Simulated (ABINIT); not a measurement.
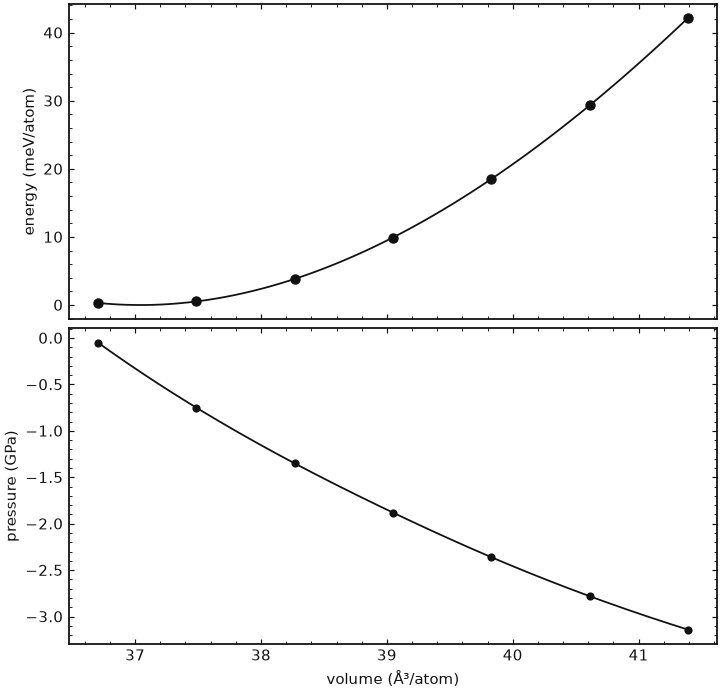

How it was computed, with ABINIT 10.8.3: plane-wave DFT, no spin polarisation; energies at scaled volumes of the given cell, shape and fractions fixed, counted from the fit's minimum, third-order Birch-Murnaghan fit. Level: PBEsol.

```
         setting                     value
          k mesh                     8×8×3
     occupations               Fermi–Dirac
  smearing width                   0.05 eV
      potentials          JTH PAW PBE v2.0
     wave cutoff                  598.7 eV
program settings  ecut fine grid 1197.3 eV
```

Cell as given: a = 4.050 Å, b = 4.050 Å, c = 10.993 Å, α = 90.00°, β = 90.00°, γ = 120.00°; 4 atoms.

Caption: Energy and pressure against volume for Ge, space group P6_3mc (No. 186).

A third-order Birch–Murnaghan fit gives V0 = 37.04 Å³/atom, B0 = 32 GPa and B′ = 4.2. The energy rises from 0.31 meV/atom at volume 36.70 Å³/atom to 42.15 meV/atom at 41.39 Å³/atom. The pressure falls from −0.05 GPa at volume 36.70 Å³/atom to −3.14 GPa at 41.39 Å³/atom.

Note: pressures at fixed basis lie under the slope of the energies; the atomic fractions, and in a volume scan the shape, are frozen while scaling, which makes layered, chain and framework solids too stiff.

Timing: the PBEsol equation of state behind this (4 atoms in its input) took 28 min (wall time) on one thread of Arm Neoverse V2. Command: `abinit run.abi > log 2>&1`. The host was shared with other jobs.
